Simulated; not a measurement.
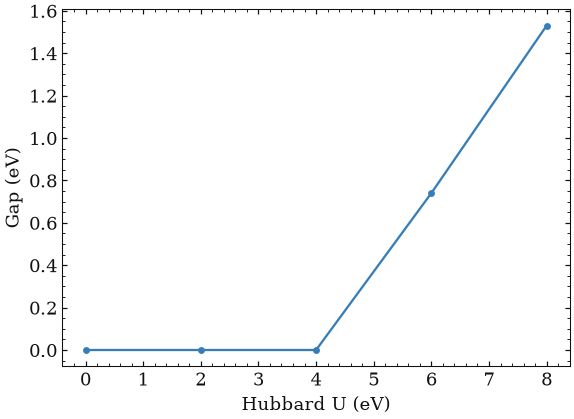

Band gap on the k mesh against U.

System: rocksalt YSb, space group Fm-3m, 2 atoms in the primitive cell; cubic a = 6.190 Å. A Hubbard U on Y d is varied. Computed with an electronic-structure code: PBEsol, all-electron LAPW, no spin polarisation, no spin-orbit coupling, 8×8×8 k mesh in the self-consistent step.

What does U do to the gap?

At U = 0 eV there is no gap on the mesh; one opens between U = 4 and 6 eV and reaches 1.53 eV at U = 8 eV.

| U (eV) | gap (eV) |
| --- | --- |
| 0 | none |
| 2 | none |
| 4 | none |
| 6 | 0.74 |
| 8 | 1.53 |

Spin-orbit coupling is left out, which matters for Sb. U is the effective U less J, on atomic orbitals that reach past the spheres. The U is typed as a test and isn't derived for this compound. U without spin polarisation on a metal has little footing. The size of a U depends on the program's projectors, so values don't carry over to other programs.

Time and hardware: 4 timed runs behind this (inputs of 2 atoms) took 3.8 to 5.2 s of wall time each, on one thread of Intel Xeon 6975P-C (Granite Rapids). The hosts were shared, so the times are rough. The program was a development build.
